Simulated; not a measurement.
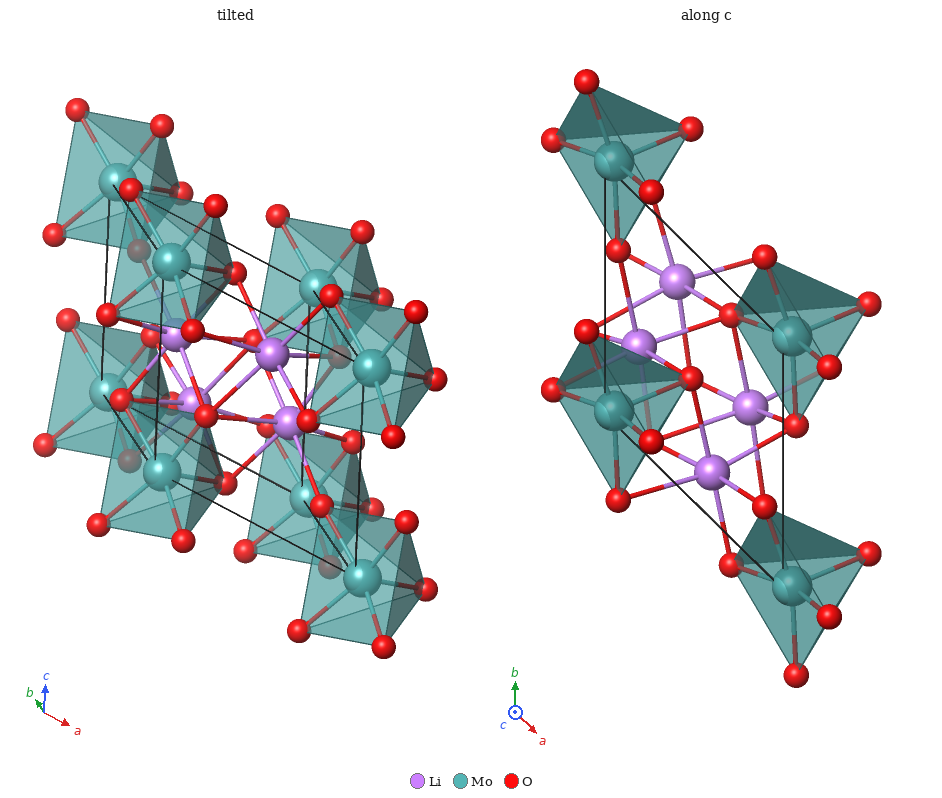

Shown here is a polyhedral view of the crystal, taken slightly off an axis and along the c axis. The lines enclose the simulation cell; boundary atoms appear with their images. Some atoms of the next cells are drawn as well.

The program read this input:
```yaml
crystal:
  lattice:
    - [-3.2195743487, 3.2195743487, 2.1007120031]
    - [3.2195743487, -3.2195743487, 2.1007120031]
    - [3.2195743487, 3.2195743487, -2.1007120031]
  atoms:
    - { symbol: Li, position: [0.8161654731, 0.6009799877, 0.411242418] }
    - { symbol: Li, position: [0.6009799877, 0.1897375697, 0.7848145146] }
    - { symbol: Li, position: [0.4049230551, 0.8161654731, 0.2151854854] }
    - { symbol: Li, position: [0.1897375697, 0.4049230551, 0.588757582] }
    - { symbol: Mo, position: [0.0500809136, 0.0500809136, 0.0] }
    - { symbol: O, position: [0.2595414418, 0.0735728575, 0.3640618617] }
    - { symbol: O, position: [0.0735728575, 0.7095109958, 0.8140314157] }
    - { symbol: O, position: [0.8954795801, 0.2595414418, 0.1859685843] }
    - { symbol: O, position: [0.7095109958, 0.8954795801, 0.6359381383] }
    - { symbol: O, position: [0.4816572854, 0.4816572854, 0.0] }
kpoints:
  mp_grid: { grid: [8, 8, 8] }
  band_path:
    path:
      - [0.0, 0.0, 0.0]
      - [-0.5, 0.5, 0.0]
      - [-0.5, 0.5, 0.5]
      - [-0.3564329563, -0.3564329563, 0.3564329563]
      - [-0.6435670437, 0.3564329563, 0.6435670437]
      - [-0.75, 0.25, 0.25]
      - [-0.5, 0.0, 0.5]
    npoints: 1
hamiltonian:
  xc: r2scan
  dispersion: rvv10
scf:
  occupations: { method: fermi_dirac, width: 0.03 }
  n_extra_bands: 6
output:
  forces: true
  stress: true
  eigenvalues: true
```
Run as:
```sh
dft run input.yaml --threads 4 --pin off --max-ram 4608MiB --backend cpu --events-out ev --progress --plain --runs-dir out
```

Computational set-up: DFT, r2SCAN+rVV10, plane waves, PAW, wavefunction cutoff 500 eV, 8×8×8 k-mesh, Fermi-Dirac smearing of 0.03 eV, no spin polarisation.

Question: Metal or not?

Answer: An insulator at this level, with a gap of 3.27 eV, indirect; the smallest direct gap is 3.28 eV.

Question: Give the pressure and its sign.

Answer: The computed pressure is 0.0 GPa, close to zero.

Provenance: a structure listed in the Materials Project. Earlier steps of the study, as a rule a relaxation of our own, may have changed the cell and positions, so they can lie some per cent off the listed ones. An electronic-structure calculation with the program was run on it.

Time and hardware: the r2SCAN+rVV10 single point behind this (10 atoms in its input) needed 40 s on 4 threads of Arm Neoverse N1, with a peak memory of 0.83 GiB. The host was shared, and the program was a development build.
